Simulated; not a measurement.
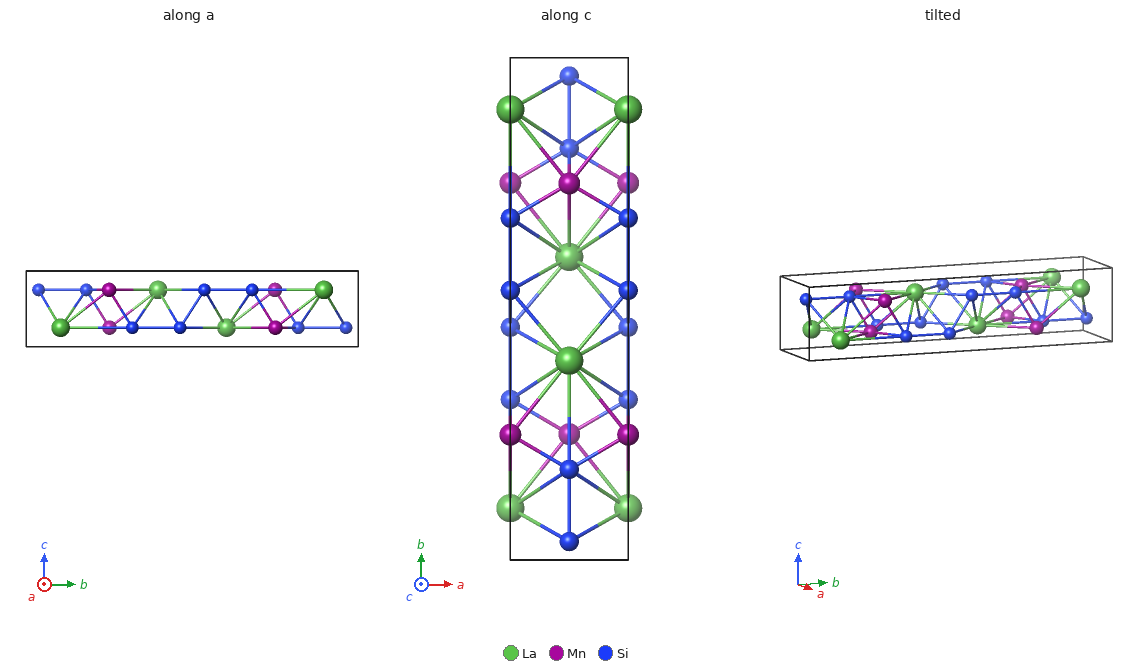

Ball-and-stick drawing of the structure, looking along the a axis, along the c axis and slightly off an axis. The edges of the conventional unit cell are marked.

Cell dimensions are a = 4.107 Å, b = 17.515 Å, c = 3.991 Å, α = 90.00°, β = 90.00°, γ = 90.00°.

Bonds are drawn for La–Mn up to 3.56 Å, La–Si up to 3.94 Å, Mn–Si up to 3.25 Å, Si–Si up to 2.58 Å (cut-off distances).

The composition is LaMnSi2.

**Which of the Bravais lattices applies?**

Base-centred orthorhombic.

**What space-group symmetry does the structure have?**

Cmcm (No. 63), with La on 4c, Mn on 4c, Si on 4c and Si on 4c.

Provenance: a measured structure from the Crystallography Open Database. The final geometry of a relaxation with DFT PBEsol, scalar-relativistic, plane waves, PAW is shown.

Time and hardware: the PBEsol cell relaxation behind this (8 atoms in its input) took 75 s on 8 threads of Intel Xeon Platinum 8375C (Ice Lake), with a peak memory of 1.4 GiB. The host was shared, and the program was a development build.
